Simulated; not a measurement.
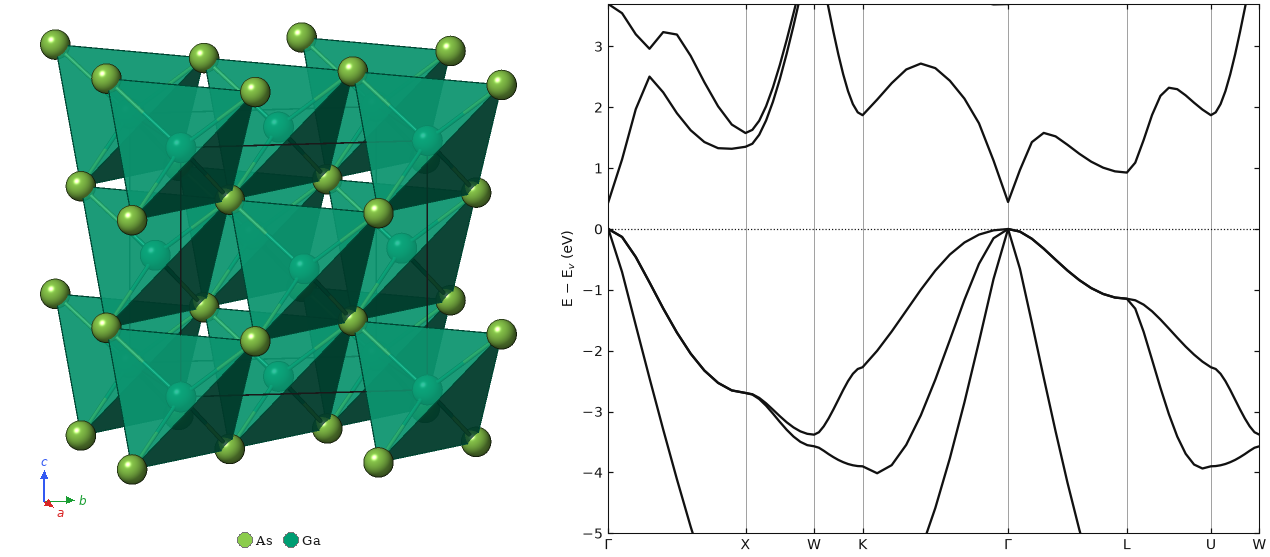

Band structure, beside the structure. Energies are counted from the top of the valence band. The path runs straight from each named point to the next.

The input:

```yaml
crystal:
  lattice:
    - [0.0, 2.82685, 2.82685]
    - [2.82685, 0.0, 2.82685]
    - [2.82685, 2.82685, 0.0]
  atoms:
    - { symbol: As, position: [0.75, 0.75, 0.75] }
    - { symbol: Ga, position: [0.0, 0.0, 0.0] }
kpoints:
  mp_grid: { grid: [6, 6, 6] }
  band_path:
    path:
      - [0.0, 0.0, 0.0]
      - [0.5, 0.0, 0.5]
      - [0.5, 0.25, 0.75]
      - [0.375, 0.375, 0.75]
      - [0.0, 0.0, 0.0]
      - [0.5, 0.5, 0.5]
      - [0.625, 0.25, 0.625]
      - [0.5, 0.25, 0.75]
    npoints: 10
scf:
  occupations: { method: fermi_dirac, width: 0.05 }
hamiltonian:
  xc: pbesol
  pseudopotentials: { kind: all_electron, lapw: { basis_error: 0.001 } }
output:
  forces: true
  stress: true
  eigenvalues: true
```

System: zincblende GaAs, space group F-43m (No. 216), 2 atoms in the primitive cell.

PBEsol, all-electron LAPW, no spin polarisation, no spin-orbit coupling, 6×6×6 k mesh.

Question: What does the band structure say about the gap?

Answer: A semiconductor. The gap along this path is 0.44 eV and direct: both edges lie at Γ.

Spin-orbit coupling is left out, which matters for As. LDA, GGA and most meta-GGA functionals understate gaps.

The PBEsol band structure behind this (2 atoms in its input) took 19 s of wall time on one thread of Arm Neoverse V1, with a peak memory of 0.26 GiB. The command was `dft run input.yaml --threads 1 --pin off --max-ram 3072MiB --backend cpu --events-out ev --progress --plain --runs-dir out`. The host was shared, and the program was a development build.
